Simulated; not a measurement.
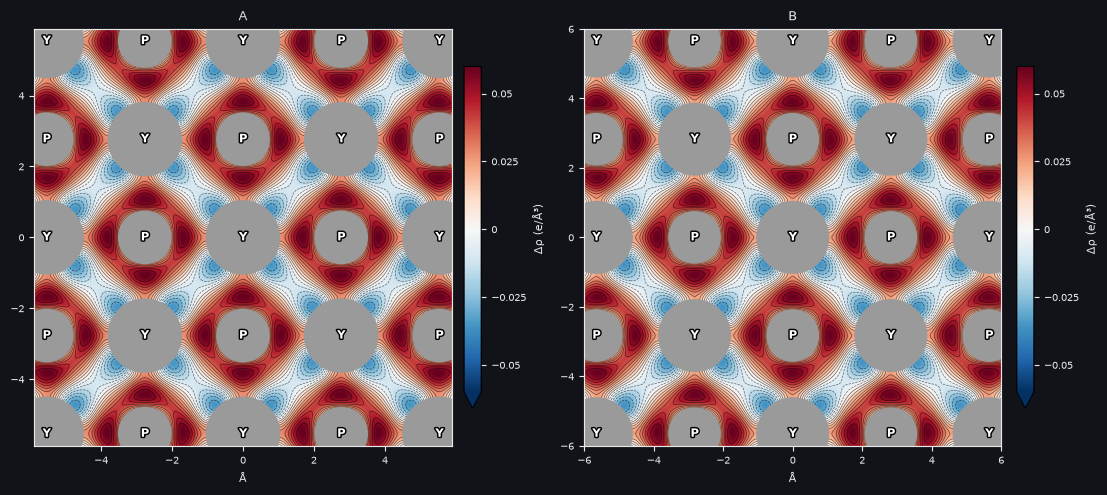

YP: deformation density on the (010) plane of the conventional cell at two volumes, with the same fractional coordinates and one colour scale. Grey discs cover the cores. Panel A has 94 % of the volume of panel B.

Space group Fm-3m.

Computed with an electronic-structure code, DFT PBE, scalar-relativistic, plane waves, PAW.

Question: What changes between the database cell and the scaled one?

Answer: From B to A, P–Y goes from 2.83 to 2.77 Å, and Δρ at its midpoint from +0.04 to +0.05 e/Å³.
The pressure is 0.9 GPa in B and 7.0 GPa in A.
Bader charges in B: Y +1.76 and P −1.76 e; in A: Y +1.72 and P −1.72 e.
The rearranged charge is 0.24 e an atom in B and 0.23 e in A.

Time and hardware: of two timed runs behind this (inputs of 2 atoms), the shorter needed 8.5 s of wall time and the longer 9.3 s, on one thread of Arm Neoverse V2. The hosts were shared, and the program was a development build.
